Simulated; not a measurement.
# Calculations on AgAsSe2

Part 1: A change

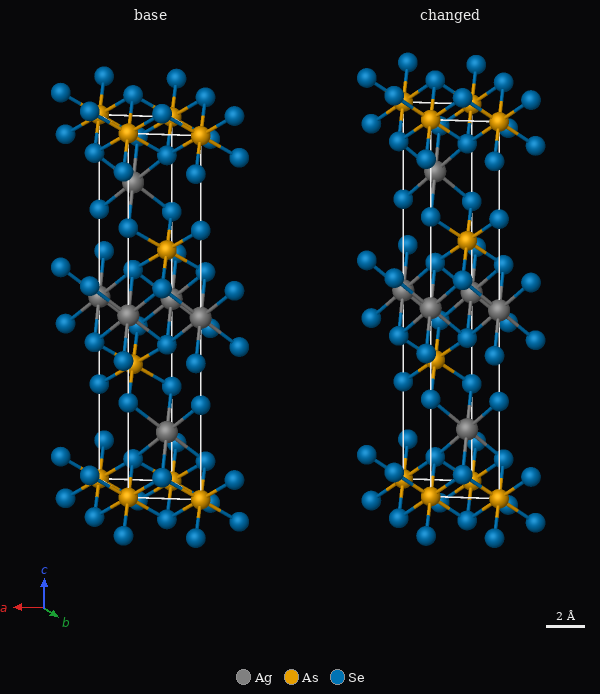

Left: a symmetric starting cell of AgAsSe₂. Right: the same structure after one change, at the same scale. The picture is a ball-and-stick view of the conventional cell (3 times the calculation's cell), seen from a free direction. Lengths and directions refer to the drawn axes.

All numbers below come from DFT PBEsol, scalar-relativistic, plane waves, PAW. Settings: plane-wave cutoff 420 eV; k-point mesh 12 × 12 × 12; occupations gaussian; smearing width 0.1 eV; no spin polarisation.

**Which change leads from the left to the right?**

The cell is strained by +3.5 % along c and −5.5 % across it (volume −7.5 %) and the Se atoms are displaced by 0.04 Å relative to the cell. No relaxation follows. The starting cell wasn't computed here and needn't be at equilibrium, so the pressure needn't be due to the change alone.

**How do the computed properties respond?**

The pressure is 0.1 GPa (not all of it need come from the change, since the unchanged cell can be under pressure at this level too). The principal stresses (compression positive) are −3.4 GPa along c and 1.9 GPa across it. The largest forces, 0.46 eV/Å, act on 2 Se atoms of the calculation's cell. The forces point along the displacements, not back (cosine 1.00). Some distances before and after: Ag–Se 2.954 → 2.876 Å, As–Se 2.710 → 2.664 Å. The space group stays R-3m (No. 166).

Part 2: A change

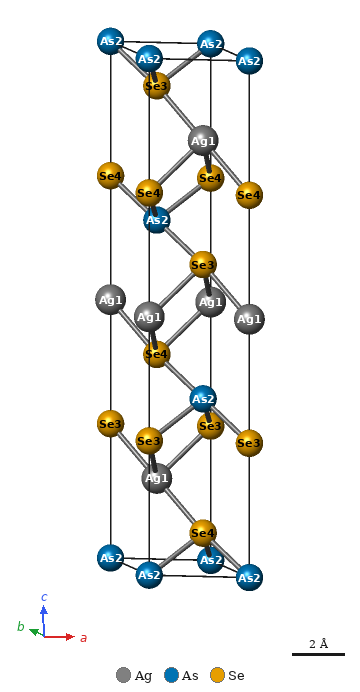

Reference structure: a symmetric starting cell of AgAsSe2. Style: ball-and-stick. Shown: the conventional cell (3 times the calculation's cell), slightly off an axis. Lengths and directions refer to the drawn axes.

Level of theory: DFT r2SCAN, scalar-relativistic, plane waves, PAW. Set-up: plane-wave cutoff 500 eV; k-point mesh 12 × 12 × 12; occupations gaussian; smearing width 0.1 eV; no spin polarisation.

Change: All lengths are scaled by −1.1 % (volume −3.4 %), the atoms keeping their fractional coordinates. No relaxation follows. The starting cell wasn't computed here and needn't be at equilibrium, so the pressure needn't be due to the change alone.

**Predict the response.**

Among the bonded contacts that change: Ag–Se 2.954 → 2.920 Å, As–Se 2.710 → 2.679 Å. The space group stays R-3m (No. 166). The pressure is 0.4 GPa (not all of it need come from the change, since the unchanged cell can be under pressure at this level too). The principal stresses (compression positive) are 0.2 GPa along c and 0.4 GPa across it. The largest forces, 0.76 eV/Å, act on Se3 and Se4; on Se3 it points along −c.

Part 3: Distortion

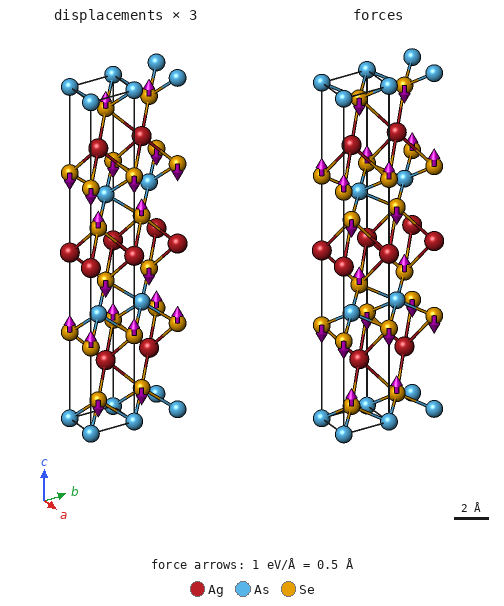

Left: a symmetric starting cell of AgAsSe2, with purple arrows for the displacements applied to it (without the part that the change of the cell carries along). Right: the displaced structure with the computed forces. Besides, the cell is strained by +1.3 % along c and +4.3 % across it (volume +10.2 %). Style: ball-and-stick. Shown: the conventional cell (3 times the calculation's cell), repeated 1 × 2 × 1 with one cell outlined, slightly off an axis. Lengths and directions refer to the drawn axes.

Method: DFT PBEsol, scalar-relativistic, plane waves, PAW. (plane-wave cutoff 420 eV; k-point mesh 12 × 12 × 12; occupations gaussian; smearing width 0.1 eV; no spin polarisation)

Question: Describe the distortion and the response.

Answer: The Se atoms are displaced by 0.36 Å relative to the cell. No relaxation follows. The starting cell wasn't computed here and needn't be at equilibrium, so the pressure needn't be due to the change alone. The pressure is −2.0 GPa (not all of it need come from the change, since the unchanged cell can be under pressure at this level too). The principal stresses (compression positive) are −1.7 GPa along c and −2.1 GPa across it. The largest forces, 2.2 eV/Å, act on 2 Se atoms of the calculation's cell. The forces point straight back along the displacements (cosine −1.00). Some distances before and after: Ag–Se 2.954 → 3.283 Å, As–Se 2.710 → 2.625 Å. The space group stays R-3m (No. 166).

Part 4: Distortion

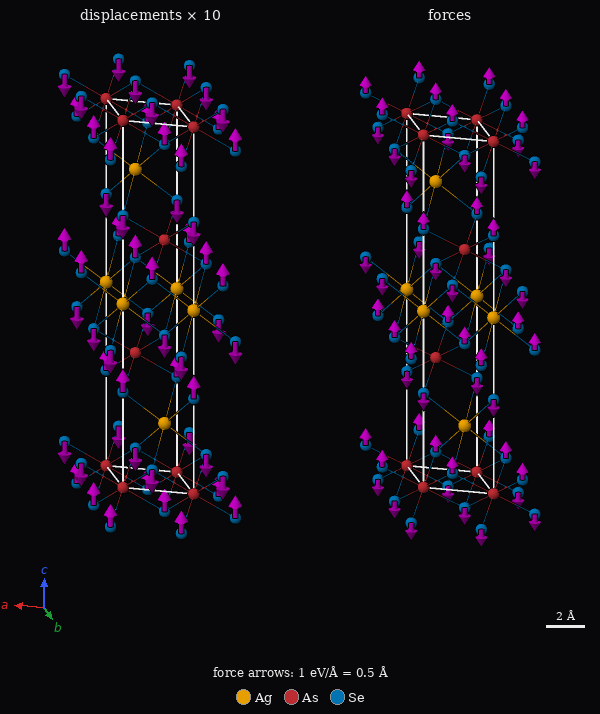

Left: a symmetric starting cell of AgAsSe$_{2}$, with purple arrows for the displacements applied to it (without the part that the change of the cell carries along). Right: the displaced structure with the computed forces. Besides, the cell is strained by −4.0 % along c and −1.0 % across it (volume −6.0 %). The picture is a ball-and-stick view of the conventional cell (3 times the calculation's cell), seen from a free direction. Lengths and directions refer to the drawn axes.

Theory: DFT PBEsol, scalar-relativistic, plane waves, PAW. (plane-wave cutoff 420 eV; k-point mesh 12 × 12 × 12; occupations gaussian; smearing width 0.1 eV; no spin polarisation)

Q: How do the forces relate to the distortion?

A: The Se atoms are displaced by 0.14 Å relative to the cell. No relaxation follows. The starting cell wasn't computed here and needn't be at equilibrium, so the pressure needn't be due to the change alone. The pressure is 2.3 GPa (not all of it need come from the change, since the unchanged cell can be under pressure at this level too). The principal stresses (compression positive) are 2.5 GPa along c and 2.2 GPa across it. The largest forces, 2.1 eV/Å, act on 2 Se atoms of the calculation's cell. The forces point straight back along the displacements (cosine −1.00). Near-neighbour distances before and after: As–Se 2.710 → 2.587 Å, Ag–Se 2.954 → 2.975 Å. The space group stays R-3m (No. 166).

Wall-clock times with 4 atoms in the input: PBEsol single point (3 runs), 24 to 38 s each; r2SCAN single point, 62 s. They ran on one thread (processor not recorded). This isn't a like-for-like benchmark. The program was a development build.
